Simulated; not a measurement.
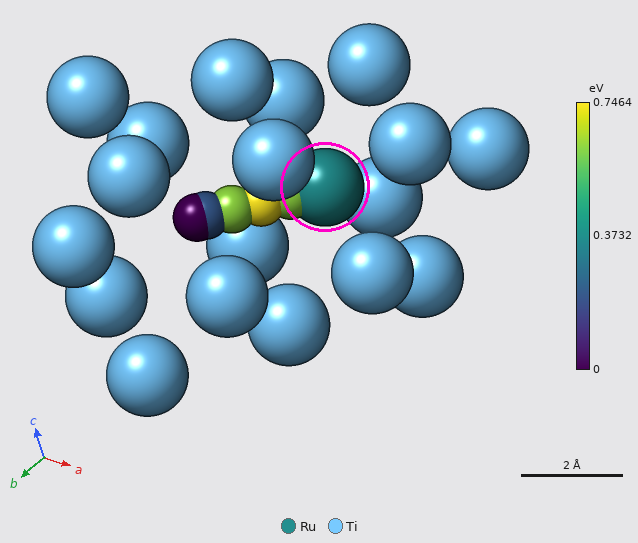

A nudged-elastic-band calculation for a defect cell of composition Ti14Ru (15 atoms in the cell). Images are numbered from 0 (start) to 6 (end). The start is drawn whole; smaller spheres mark the moving atoms (Ru) in the later images, joined by lines and coloured by the energy of the image relative to the start. The picture is a spheres-only view of the atoms within 4.3 Å of the middle of the path, seen from a free direction. The moving atom is ringed, with any periodic copies.

All numbers below come from DFT PBE, scalar-relativistic, plane waves, PAW. Set-up: plane-wave cutoff 420 eV; k-point mesh 4 × 4 × 4; Gaussian smearing 0.1 eV; 5 movable images; climbing image.

### What moves, how far, and at what cost in energy?

The Ru atom travels furthest, 2.68 Å from end to end, along [−1 1 0], on a straight line. At the highest image its nearest neighbour (Ti) is 2.56 Å away, against 2.64 Å at the start, and the surrounding atoms stand up to 0.11 Å off the mean of their end positions. The barrier is about 0.75 eV in both directions, with image 3 at the top; the ends have the same energy. The band converged in 6 iterations, with a climbing image at the top.

Limits of the set-up: the periodic images lie only 7.1 Å apart, so the values are limited by the cell's size.

A run of the PBE path search behind this (15 atoms in its input) took 28 min on 4 threads of Arm Neoverse V1, with a peak memory of 4.1 GiB. The command was `dft run input.yaml --threads 4 --pin off --max-ram 8192MiB --backend cpu --events-out ev --progress --plain --runs-dir out`. The host was shared, and the program was a development build.
